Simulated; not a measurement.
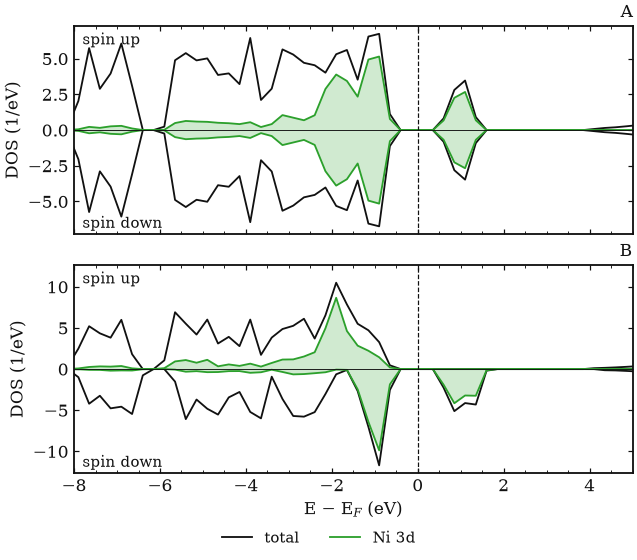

Spin-resolved densities of states of LiNiPO₄, space group Cmcm, 14 atoms in the cell, a database entry, rescaled, in two magnetic states on the same cell (spin down negative; each from its own Fermi level). DFT with PBE, PAW plane waves, spin-polarised, 4×4×3 k mesh, Fermi-Dirac smearing of 0.1 eV.

**Which panel is which state: ferromagnetic and antiferromagnetic?**

A is antiferromagnetic (net moment 0.0 μB, local moments 3.8 μB in all, gap 1.26 eV); B is ferromagnetic (net moment 4.0 μB, local moments 4.1 μB in all, gap 1.13 eV). Unequal spin channels mark a net moment; equal ones mean that moments cancel or are absent.

**Which of these states is lowest in energy?**

The two lowest lie within 2 meV an atom, the antiferromagnetic one lower, which is too close to call at this level.

The atoms aren't at rest in this cell (largest force 1.9 eV/Å), so the relaxed material can differ.

Cost: of two timed runs behind this (inputs of 14 atoms), the shorter took 66 s of wall time and the longer 1.7 min, on 2 threads (processor not recorded). The program was a development build.
